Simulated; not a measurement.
**Field-gradient calculation, with input and output: YbCr2Si2 (part 1 of 2)**

The run: field-gradient calculation of YbCr2Si2 (I4/mmm, 5 atoms in the cell). Method and program: DFT, PBE, plane-wave PAW, default files, scalar-relativistic, spin-polarised.

The structure derives from a Materials Project entry. It belongs to a series of runs on one base structure; here: denser k-mesh and wider smearing, since the run found no gap. Figures and captions count atoms from 1; the log counts them from 0 in places.

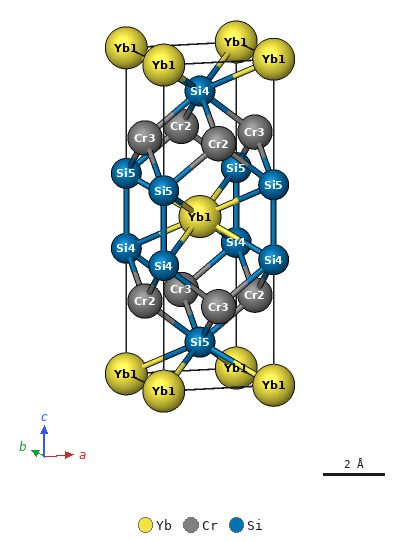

**Figure 1.** The structure (ball-and-stick view of the cell 2 times as large as that of the calculation, set on its symmetry axes, seen slightly off an axis; atoms are numbered from 1 in the order of the input).

**Input**
```yaml
crystal:
  lattice:
    - [-1.90957, 1.90957, 5.42856]
    - [1.90957, -1.90957, 5.42856]
    - [1.90957, 1.90957, -5.42856]
  atoms:
    - { symbol: Yb, position: [0.0, 0.0, 0.0] }
    - { symbol: Cr, position: [0.75, 0.25, 0.5], spin: 3.0 }
    - { symbol: Cr, position: [0.25, 0.75, 0.5], spin: 3.0 }
    - { symbol: Si, position: [0.38518, 0.38518, 0.0] }
    - { symbol: Si, position: [0.61482, 0.61482, 0.0] }
magnetization:
  spin_polarized: true
kpoints:
  mp_grid: { grid: [12, 12, 12] }
scf:
  occupations: { method: fermi_dirac, width: 0.05 }
hamiltonian:
  xc: pbe
  pseudopotentials: { kind: paw }
output:
  forces: true
  stress: true
  populations: true
  efg:
    quadrupole_moments_barn: { Yb: 2.8, Cr: -0.15 }
    contact_densities: true
  write_density: true
  write_potential: true
  elf: true
  volumetric_format: npy
```

Run on 1 thread of Arm Neoverse N1, 54 GiB of memory available, shared host.

Launched with:
```bash
dft run input.yaml --threads 1 --pin off --max-ram 3072MiB --backend cpu --events-out ev --progress --plain --runs-dir out
```

**What the program printed**
```
Yb: projections on atomic orbitals take those of the free atom [Kr 4d10] 4f14 5s2 5p6 5d0 6s2, of charge +0.00 (hamiltonian.pseudopotentials.projection_atoms); the dataset's partial waves leave at most 1.5e-4 of an orbital's norm unspanned inside its sphere
Yb: output.efg is read without spin–orbit coupling, which moves field gradients at and beside such atoms by some per cent and up to a factor of two; PAW files take it under magnetization.noncollinear and magnetization.spin_orbit
Engine: dft, aarch64-unknown-linux-gnu
Pseudopotentials: kind: paw
Pseudopotential: Yb, paw, valence charge 24, recommended cutoff 420 eV (normal), Yb.paw
Pseudopotential: Cr, paw, valence charge 14, recommended cutoff 420 eV (normal), Cr.paw
Pseudopotential: Si, paw, valence charge 4, recommended cutoff 420 eV (normal), Si.paw
Functional definition: PBE
  parameter kappa = 0.804
  parameter beta = 0.06672455060314922
  exchange = pbe_x(kappa = kappa, mu = beta*pi^2/3)
  correlation = pbe_c(beta = beta)
Crystal: 5 atoms, lattice volume = 79.180 Å³
Basis set: ecut = 420 eV, 1551 PW (Γ), exchange–correlation on 90×90×90 points (8 copies of the dense FFT grid, shifted against one another)
Bands: 40, of which v1, the nominal top of the filled ones, is band 30 counted from 1 (29 counted from 0)
Symmetry: 16 space group operations
Space group: I4/mmm (ITA 139), of the structure as read, at distance tolerance 4.3e-5 Å
Magnetic group: BNS 139.531 (UNI 1191), of the structure as read, at distance tolerance 4.3e-5 Å
k-points: 163 of 1728
Non-local potential: Yb, projectors of the file, l = 0: 3, l = 1: 2, l = 2: 2, l = 3: 3
Non-local potential: Cr, projectors of the file, l = 0: 3, l = 1: 2, l = 2: 3, l = 3: 1
Non-local potential: Si, projectors of the file, l = 0: 2, l = 1: 2, l = 2: 2
PAW form: soft (Blöchl's): semilocal exchange-correlation on the pseudo side does not see the compensation charge
PAW one-centre angular grid: Yb, 590 points (default); XC on 64 Gauss nodes
PAW one-centre angular grid: Cr, 590 points (default); XC on 64 Gauss nodes
PAW one-centre angular grid: Si, 110 points (default); XC on 64 Gauss nodes
Initial density: superposition of atomic densities (chi_scale 0.1, normalization cell)
Starting moments: Σ|m| = 6 μB on 2 of 5 sites
Initial wavefunctions: pseudopotential atomic-orbital guess
Functional: x = pbe(κ = 0.804, μ = 0.2195149727645171), c = pbe(β = 0.06672455060314922)
SCF iter   1: F=—  HF=-21829.161937 eV  |F-HF|=—  |Δ(HF+E_count)|=         —  Δρ=1.72e-1 (↑1.72e-1 ↓4.58e-2)  dr2=2.11e1  dr2_m=6.93e0  M=1.169 μB ∫|m|=1.741 μB  β_m=0.30  ethr=3.10e-3  ⟨swp⟩=7.0  Hψ=59842  notcnv=0  defer=4
Mixer restart at iter 1: flushing history
preconditioner: auto → Kerker (q_TF=auto, 2.605 Å⁻¹)  [metal: Δε(μ)=0.005 eV  Ē_g=8.171 eV  σ=0.050 eV  W_gap=0.02  n_scr=32 (ndim 8)  ℏωp=27.0 eV  f_vac=0.000  D(μ)=5.17/eV (n_scr^D=52)]
spin=Collinear: Kerker preconditioning applied to the charge; magnetization (m = ρ↑ − ρ↓) channel mixes plain (no charge-response kernel on spin).
SCF iter   2: F=—  HF=-21825.318453 eV  |F-HF|=—  |Δ(HF+E_count)|=    3.84e0  Δρ=9.33e-2 (↑9.33e-2 ↓4.62e-2)  dr2=3.88e0  dr2_m=3.16e0  M=1.229 μB ∫|m|=1.712 μB  β_m=0.45  ethr=3.10e-3  ⟨swp⟩=4.0  Hψ=31624  notcnv=0  defer=704
SCF iter   3: F=—  HF=-21823.811953 eV  |F-HF|=—  |Δ(HF+E_count)|=    1.51e0  Δρ=2.81e-2 (↑2.61e-2 ↓2.81e-2)  dr2=6.12e-1  dr2_m=4.16e-1  M=1.154 μB ∫|m|=1.629 μB  β_m=0.57  ethr=3.10e-3  ⟨swp⟩=3.5  Hψ=26143  notcnv=0  defer=638
SCF iter   4: F=—  HF=-21823.959726 eV  |F-HF|=—  |Δ(HF+E_count)|=   1.48e-1  Δρ=1.53e-2 (↑1.41e-2 ↓1.53e-2)  dr2=2.48e-1  dr2_m=8.24e-2  M=0.939 μB ∫|m|=1.391 μB  β_m=0.48  ethr=1.02e-3  ⟨swp⟩=3.9  Hψ=31070  notcnv=0  defer=598
SCF iter   5: F=—  HF=-21823.777850 eV  |F-HF|=—  |Δ(HF+E_count)|=   1.82e-1  Δρ=5.55e-3 (↑2.97e-3 ↓5.55e-3)  dr2=1.40e-1  dr2_m=6.40e-3  M=0.859 μB ∫|m|=1.320 μB  β_m=0.74  ethr=4.13e-4  ⟨swp⟩=3.2  Hψ=30892  notcnv=0  defer=586
SCF iter   6: F=—  HF=-21823.734743 eV  |F-HF|=—  |Δ(HF+E_count)|=   4.31e-2  Δρ=4.11e-3 (↑4.11e-3 ↓2.18e-3)  dr2=1.62e-2  dr2_m=3.45e-3  M=0.722 μB ∫|m|=1.071 μB  β_m=0.80  ethr=2.33e-4  ⟨swp⟩=3.7  Hψ=25437  notcnv=0  defer=583
SCF iter   7: F=—  HF=-21823.759548 eV  |F-HF|=—  |Δ(HF+E_count)|=   2.48e-2  Δρ=3.82e-3 (↑3.82e-3 ↓4.05e-4)  dr2=1.33e-2  dr2_m=2.66e-3  M=0.731 μB ∫|m|=1.052 μB  β_m=0.90  ethr=2.69e-5  ⟨swp⟩=2.0  Hψ=23099  notcnv=0  defer=583
SCF iter   8: F=—  HF=-21823.767362 eV  |F-HF|=—  |Δ(HF+E_count)|=   7.81e-3  Δρ=1.40e-3 (↑1.22e-3 ↓1.40e-3)  dr2=3.30e-3  dr2_m=4.48e-4  M=0.732 μB ∫|m|=1.018 μB  β_m=0.95  ethr=2.21e-5  ⟨swp⟩=2.8  Hψ=24565  notcnv=0  defer=583
SCF iter   9: F=—  HF=-21823.768630 eV  |F-HF|=—  |Δ(HF+E_count)|=   1.27e-3  Δρ=7.17e-4 (↑7.17e-4 ↓3.49e-4)  dr2=4.39e-4  dr2_m=1.47e-4  M=0.709 μB ∫|m|=0.960 μB  β_m=0.98  ethr=5.50e-6  ⟨swp⟩=2.2  Hψ=27160  notcnv=0  defer=553
SCF iter  10: F=—  HF=-21823.768452 eV  |F-HF|=—  |Δ(HF+E_count)|=   1.78e-4  Δρ=2.13e-4 (↑1.04e-4 ↓2.13e-4)  dr2=6.87e-5  dr2_m=8.27e-6  M=0.707 μB ∫|m|=0.954 μB  β_m=0.99  ethr=7.32e-7  ⟨swp⟩=2.1  Hψ=22676  notcnv=0  defer=554
SCF iter  11: F=—  HF=-21823.768471 eV  |F-HF|=—  |Δ(HF+E_count)|=   1.92e-5  Δρ=1.05e-4 (↑1.05e-4 ↓2.68e-5)  dr2=1.13e-5  dr2_m=2.33e-6  M=0.703 μB ∫|m|=0.949 μB  β_m=0.99  ethr=1.14e-7  ⟨swp⟩=2.0  Hψ=22361  notcnv=0  defer=553
SCF iter  12: F=—  HF=-21823.768473 eV  |F-HF|=—  |Δ(HF+E_count)|=   1.32e-6  Δρ=5.24e-5 (↑5.24e-5 ↓1.57e-5)  dr2=3.77e-6  dr2_m=3.29e-7  M=0.703 μB ∫|m|=0.949 μB  β_m=1.00  ethr=1.89e-8  ⟨swp⟩=2.1  Hψ=18959  notcnv=0  defer=553
SCF iter  13: F=—  HF=-21823.768473 eV  |F-HF|=—  |Δ(HF+E_count)|=   6.42e-7  Δρ=1.55e-5 (↑1.55e-5 ↓3.59e-6)  dr2=1.98e-7  dr2_m=5.66e-8  M=0.703 μB ∫|m|=0.949 μB  β_m=0.92  ethr=6.28e-9  ⟨swp⟩=2.5  Hψ=23175  notcnv=0  defer=553
SCF iter  14: F=—  HF=-21823.768473 eV  |F-HF|=—  |Δ(HF+E_count)|=   1.44e-8  Δρ=4.10e-6 (↑4.10e-6 ↓1.71e-6)  dr2=1.92e-8  dr2_m=3.34e-9  M=0.703 μB ∫|m|=0.949 μB  β_m=0.83  ethr=3.31e-10  ⟨swp⟩=2.6  Hψ=24143  notcnv=0  defer=553
SCF iter  15: F=—  HF=-21823.768473 eV  |F-HF|=—  |Δ(HF+E_count)|=   9.16e-9  Δρ=1.09e-6 (↑1.09e-6 ↓7.52e-7)  dr2=1.87e-9  dr2_m=1.29e-10  M=0.703 μB ∫|m|=0.949 μB  β_m=0.87  ethr=3.20e-11  ⟨swp⟩=2.6  Hψ=23453  notcnv=0  defer=553
SCF iter  16: F=—  HF=-21823.768473 eV  |F-HF|=—  |Δ(HF+E_count)|=   6.65e-9  Δρ=6.70e-6 (↑6.70e-6 ↓4.12e-6)  dr2=1.10e-7  dr2_m=1.47e-9  M=0.703 μB ∫|m|=0.949 μB  β_m=0.93  ethr=3.12e-12  ⟨swp⟩=2.8  Hψ=24399  notcnv=0  defer=553
SCF iter  17: F=-21823.768473 eV  HF=-21823.768473 eV  |F-HF|=5.55e-9  |Δ(HF+E_count)|=   2.90e-9  Δρ=1.42e-6 (↑1.42e-6 ↓8.16e-7)  dr2=4.85e-9  dr2_m=8.78e-11  M=0.703 μB ∫|m|=0.949 μB  ethr=3.12e-12  ⟨swp⟩=13.9  Hψ=92958  notcnv=0
SCF 1 converged in 17 iterations: F = -21823.768473 eV  dr2 = 4.85e-9
  greatest PAW one-centre occupation: 1.000 electrons in one spin orbital (limit 2), on the Cr atom at site 2 (counted from 0), in its partial waves of l = 0
Symmetry: 8 space group operations
k-points: 163 of 1728 (time reversal used)
Initial density: read from a saved state, or passed on in memory by an earlier SCF of this step, an earlier step, the calling program or the single point that the run made first
Starting moments: Σ|m| = 6 μB on 2 of 5 sites; this step starts from the density that it was given
Initial wavefunctions: those read from a saved state, or passed on in memory by an earlier step or the calling program
iter 1 solved again at ethr=8.09e-12 eV; its pass at ethr=1.67e-6 eV (dr2=4.85e-9 eV) is discarded
SCF iter   1: F=—  HF=-21823.768473 eV  |F-HF|=—  |Δ(HF+E_count)|=         —  Δρ=1.42e-6 (↑1.42e-6 ↓8.16e-7)  dr2=4.85e-9  dr2_m=8.78e-11  M=0.703 μB ∫|m|=0.949 μB  ethr=8.09e-12  ⟨swp⟩=1.0  Hψ=63481  notcnv=0
preconditioner: auto → Kerker (q_TF=auto, 2.605 Å⁻¹)  [metal: Δε(μ)=0.001 eV  Ē_g=7.795 eV  σ=0.050 eV  W_gap=0.00  n_scr=32 (ndim 8)  ℏωp=27.0 eV  f_vac=0.000  D(μ)=6.10/eV (n_scr^D=78)]
spin=Collinear: Kerker preconditioning applied to the charge; magnetization (m = ρ↑ − ρ↓) channel mixes plain (no charge-response kernel on spin).
SCF iter   2: F=—  HF=-21823.896817 eV  |F-HF|=—  |Δ(HF+E_count)|=   1.28e-1  Δρ=5.99e-3 (↑2.62e-3 ↓5.99e-3)  dr2=2.08e-2  dr2_m=1.12e-2  M=0.029 μB ∫|m|=3.122 μB  ethr=1.67e-6  ⟨swp⟩=2.0  Hψ=79480  notcnv=0
SCF iter   3: F=—  HF=-21823.912902 eV  |F-HF|=—  |Δ(HF+E_count)|=   1.61e-2  Δρ=1.80e-3 (↑1.80e-3 ↓1.27e-3)  dr2=8.71e-3  dr2_m=2.26e-4  M=-0.015 μB ∫|m|=3.829 μB  ethr=1.67e-6  ⟨swp⟩=2.0  Hψ=49404  notcnv=0
SCF iter   4: F=—  HF=-21823.912463 eV  |F-HF|=—  |Δ(HF+E_count)|=   4.39e-4  Δρ=3.69e-4 (↑3.16e-4 ↓3.69e-4)  dr2=3.48e-4  dr2_m=1.78e-5  M=-0.004 μB ∫|m|=3.828 μB  ethr=1.67e-6  ⟨swp⟩=2.0  Hψ=32192  notcnv=0
SCF iter   5: F=—  HF=-21823.912462 eV  |F-HF|=—  |Δ(HF+E_count)|=   1.12e-6  Δρ=4.85e-5 (↑4.85e-5 ↓4.24e-5)  dr2=1.59e-6  dr2_m=1.18e-6  M=-0.001 μB ∫|m|=3.820 μB  ethr=8.86e-7  ⟨swp⟩=1.4  Hψ=27870  notcnv=0
SCF iter   6: F=—  HF=-21823.912463 eV  |F-HF|=—  |Δ(HF+E_count)|=   1.37e-6  Δρ=7.22e-6 (↑3.70e-6 ↓7.22e-6)  dr2=8.38e-8  dr2_m=1.05e-8  M=0.000 μB ∫|m|=3.815 μB  ethr=1.67e-10  ⟨swp⟩=2.8  Hψ=45851  notcnv=0
SCF iter   7: F=-21823.912463 eV  HF=-21823.912463 eV  |F-HF|=6.62e-10  |Δ(HF+E_count)|=  8.59e-10  Δρ=3.12e-6 (↑3.12e-6 ↓2.76e-6)  dr2=9.40e-10  dr2_m=6.18e-9  M=-0.000 μB ∫|m|=3.814 μB  ethr=1.67e-10  ⟨swp⟩=1.8  Hψ=30444  notcnv=0
SCF iter   8: F=-21823.912463 eV  HF=-21823.912463 eV  |F-HF|=5.97e-10  |Δ(HF+E_count)|=  1.75e-10  Δρ=3.17e-6 (↑3.17e-6 ↓2.75e-6)  dr2=1.07e-9  dr2_m=6.26e-9  M=-0.000 μB ∫|m|=3.814 μB  ethr=1.57e-12  ⟨swp⟩=2.0  Hψ=49773  notcnv=0
SCF 2 converged in 8 iterations: F = -21823.912463 eV  dr2 = 1.07e-9
  greatest PAW one-centre occupation: 1.000 electrons in one spin orbital (limit 2), on the Cr atom at site 1 (counted from 0), in its partial waves of l = 0
iter 1 solved again at ethr=1.86e-12 eV; its pass at ethr=3.10e-3 eV (dr2=1.11e-9 eV) is discarded
SCF iter   1: F=—  HF=-21823.912463 eV  |F-HF|=—  |Δ(HF+E_count)|=         —  Δρ=3.17e-6 (↑3.17e-6 ↓2.75e-6)  dr2=1.07e-9  dr2_m=6.26e-9  M=-0.000 μB ∫|m|=3.814 μB  β_m=0.30  ethr=1.86e-12  ⟨swp⟩=2.0  Hψ=60587  notcnv=0
preconditioner: auto → Kerker (q_TF=auto, 2.605 Å⁻¹)  [metal: Δε(μ)=0.002 eV  Ē_g=7.957 eV  σ=0.050 eV  W_gap=0.01  n_scr=32 (ndim 8)  ℏωp=27.0 eV  f_vac=0.000  D(μ)=5.49/eV (n_scr^D=62)]
spin=Collinear: Kerker preconditioning applied to the charge; magnetization (m = ρ↑ − ρ↓) channel mixes plain (no charge-response kernel on spin).
SCF iter   2: F=-21823.912463 eV  HF=-21823.912463 eV  |F-HF|=3.44e-9  |Δ(HF+E_count)|=  9.46e-10  Δρ=3.13e-6 (↑2.74e-6 ↓3.13e-6)  dr2=4.62e-9  dr2_m=5.59e-9  M=-0.000 μB ∫|m|=3.814 μB  ethr=1.78e-12  ⟨swp⟩=9.9  Hψ=82228  notcnv=0
SCF 3 converged in 2 iterations: F = -21823.912463 eV  dr2 = 4.62e-9
WARN: the starting moments were not kept: 1 of 2 ended reversed and 1 kept their direction, counting a site from 0.1 of the cell's largest site moment. The largest reversed, site 1 (counted from 0, in the order of the report's site_moments_mub), started with +3.0 μB and closes at -1.6e0 μB in its sphere. The net magnetisation is 1.7e-5 μB in size, at most 0.1 of the 6 μB that the starting moments add up to as vectors. The SCF closed on another magnetic arrangement than the starting moments describe; that does not show which of the two is lower. This SCF took its magnetisation from a saved state (the deck's checkpoint.read, a session's seed or a resume), or from the single point or search that the run made first, and not from the starting moments. Where the run's atoms have moved since that state, how it is taken is a key of its own (checkpoint.density_extrapolation: follow_atoms, where typed, takes the whole of its magnetisation to them with its atoms, but for some exceptions; the density_extrapolation keyword of a session's seed is the same key). To be rid of a resumed run's state, run its deck in a fresh run directory. To be rid of the state of a single point that the run made first, give starting moments in the input or, where a deck that gives them still makes one, type scf.lower_state_search: off. To try another start, run it without that state.
SCF converged after 2 iterations
Magnetization: -0.0000 μB (30.0000 up, 30.0000 down)
Absolute magnetization: 3.8214 μB (∫|ρ↑−ρ↓|, with the PAW one-centre terms)
Spin contamination: 1.2976 ħ² per cell (⟨S²⟩ above its minimum at these occupations)
Per-site moments (μB) at R_I (Å): [(-2.5339857781261977e-5, 1.2269335905402343), (-1.5748259186454352, 0.9934743336832796), (1.574833359838775, 0.9934743336832796), (-1.1787034391313223e-7, 0.9934743336832799), (-1.178703438565049e-7, 0.9934743336832796)]
Free energy (F): -21823.912463 eV
Harris-Foulkes:  -21823.912463 eV  (|F-HF|=3.44e-9)
Internal energy: -21823.863150 eV  (E = F + TS)
E sigma→0 (E₀):  -21823.887807 eV
Entropy (-TS):   -0.049313 eV (-9.863 meV/atom)
Fermi energy:    13.878016 eV
--- Per-component energies (eV) ---
  E_band       = -281.057698
  E_kinetic    = 1133.932456
  E_local      = -9195.870844  (includes V_loc(G=0)·N_el)
  E_nonlocal   = 744.510292
  E_hartree    = 4026.273055
  E_xc         = -559.587066
  E_vxc        = -661.818980  (∫ρ·V_xc dr)
  E_paw        = -10761.830148  (= ΣΔE_a)
  E_vpaw       = -354.353980  (= ΣTr[D̂ρ^β])
  E_aug_tail   = 0.000723  (compensation charges beyond the density's cutoff)
  E_ewald      = -7211.291618
  E_smearing   = -0.049313  (= −TS)
  E_closure    = -0.000000  (closes the sum)
  Σ components = -21823.912463   (vs F -21823.912463, Δ=0.00e0)
--- Forces (eV/Å), atoms counted from 1 ---
  atom   1  Yb     0.00000000    -0.00000000     0.00000000
  atom   2  Cr     0.00000000     0.00000000     0.00000000
  atom   3  Cr     0.00000000     0.00000000    -0.00000000
  atom   4  Si     0.00000000    -0.00000000     0.44741472
  atom   5  Si    -0.00000000    -0.00000000    -0.44741472
  max |Σ_I F_I| component: 3.25e-18 eV/Å
--- Stress (GPa, compression-positive) ---
        2.441732       0.000000       0.000000
        0.000000       2.441732       0.000000
       -0.000000       0.000000       0.299735
  P = ⅓ Tr σ = 1.7277 GPa (17.277 kbar)
```
